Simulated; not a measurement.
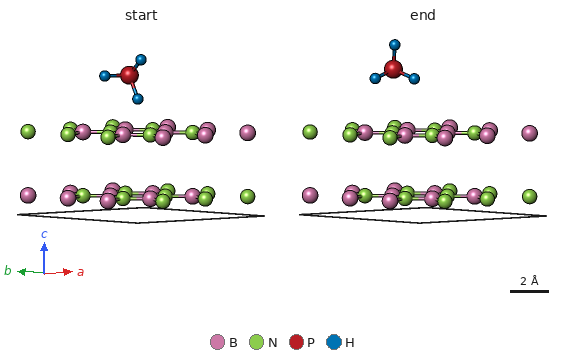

The structure of a slab of composition B18PH3N18 (cut from the P6_3/mmc phase) before (left) and after (right) a constrained relaxation, at one scale.

The picture is a ball-and-stick view of the cell of the calculation, outlined in the plane, without the vacuum (origin shifted), seen from a free direction.

Case: 1 PH3 a cell, tilted, over a hollow B-B-B site. The slab is the (0 0 1) face of BN with PH3 on it. 18 atoms are held fixed.

Method: DFT PBE+D3(BJ), scalar-relativistic, plane waves, PAW. Set-up: plane-wave cutoff 420 eV; k-point mesh 3 × 3 × 1; occupations gaussian; smearing width 0.05 eV; no spin polarisation; dipole correction; atoms relaxed in a fixed cell; force threshold 0.04 eV/Å; at most 100 steps.

What changed between the two?

After 17 accepted moves (19 points after the start) the energy has fallen by 0.439 eV per cell of the calculation. Largest force component: 1.3 eV/Å at the start, 0.0094 eV/Å at the end. The line search rejected the trial step at point 7 of the run, counted from 0. 1 step only repeated the SCF at the same geometry. The forces were under the threshold at step 5 (counted from 0), but the run went on from there. An H atom moves most: 1.68 Å at 62° to the normal (+c side). Largest moves by element: H 1.68 Å, P 1.10 Å, N 0.04 Å, B 0.04 Å. The lattice vectors keep their values. Among the contacts that change: H–P 1.453 → 1.431 Å. Cost: 10 min on 4 threads of Arm Neoverse V1, with other jobs on the host, peak memory 2.8 GiB.

Limits of the set-up: the periodic images lie only 7.5 Å apart, so the values are limited by the cell's size.
